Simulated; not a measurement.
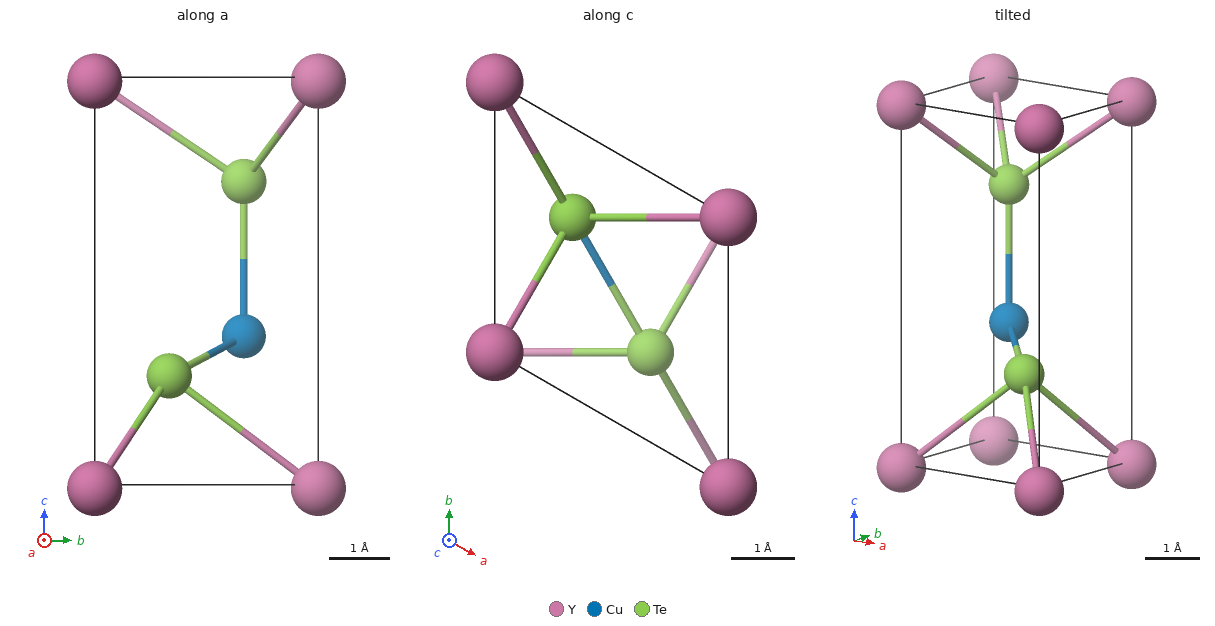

Shown here is a ball-and-stick view of the crystal, taken along the a axis, along the c axis and slightly off an axis. The conventional unit cell is outlined; an atom on or near a face, edge or corner is repeated at each equivalent position.

Bonds are drawn for Cu–Te up to 3.28 Å, Te–Y up to 3.89 Å (cut-off distances).

Find the formula by counting the atoms in the cell.

YCuTe$_{2}$. The cell holds 1 Y, 1 Cu, 2 Te, counting shared atoms by their share.

What lattice type does the structure have?

Primitive hexagonal lattice; the crystal system is trigonal.

Give the space group.

P3m1 (No. 156), with Y on 1a, Cu on 1b, Te on 1b and Te on 1c.

Describe the connectivity.

The bonds build a three-dimensional framework.

Its origin is a structure listed in the Materials Project. The cell was then strained or its atoms displaced on purpose. The program was used for an electronic-structure calculation on it.

Time and hardware: the r2SCAN single point behind this (4 atoms in its input) took 21 s of wall time on 4 threads of Arm Neoverse V1, with a peak memory of 0.74 GiB. The host was shared, and the program was a development build.
